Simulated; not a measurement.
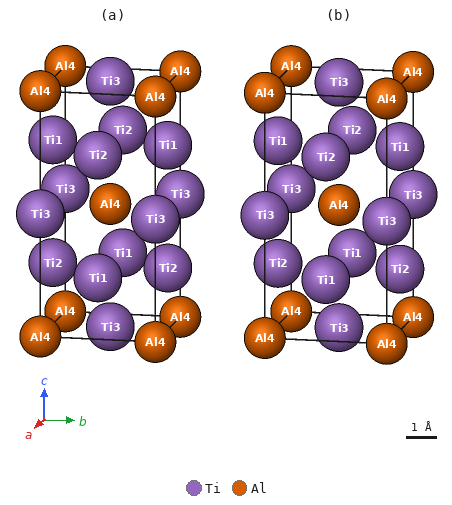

Left: a symmetric starting cell of Ti3Al (made from another compound by putting Al in place of In). Right: the same structure after one change, at the same scale. A spheres-only model of the conventional cell (2 times the calculation's cell), seen slightly off an axis. Lengths and directions refer to the drawn axes.

Computed with DFT PBEsol, scalar-relativistic, plane waves, PAW. (plane-wave cutoff 420 eV; k-point mesh 14 × 14 × 14; occupations gaussian; smearing width 0.1 eV; no spin polarisation)

Q: What was changed?

A: The cell is strained by −0.1 % along c and +5.9 % across it (volume +12.1 %), the atoms keeping their fractional coordinates. No relaxation follows. The starting cell wasn't computed here and needn't be at equilibrium, so the pressure needn't be due to the change alone.

Q: How do the computed properties respond?

A: Among the bonded contacts that change: Al–Ti 2.832 → 3.000 Å, Ti–Ti 2.832 → 3.000 Å, Al–Ti 2.931 → 3.012 Å, Ti–Ti 2.931 → 3.012 Å. The space group stays I4/mmm (No. 139). The pressure is −15.0 GPa (not all of it need come from the change, since the unchanged cell can be under pressure at this level too). The principal stresses (compression positive) are −12.4 GPa along c and −16.4 GPa across it. All forces vanish by symmetry.

Timing: the PBEsol single point behind this (4 atoms in its input) took 12 s of wall time on one thread (processor not recorded). The program was a development build.
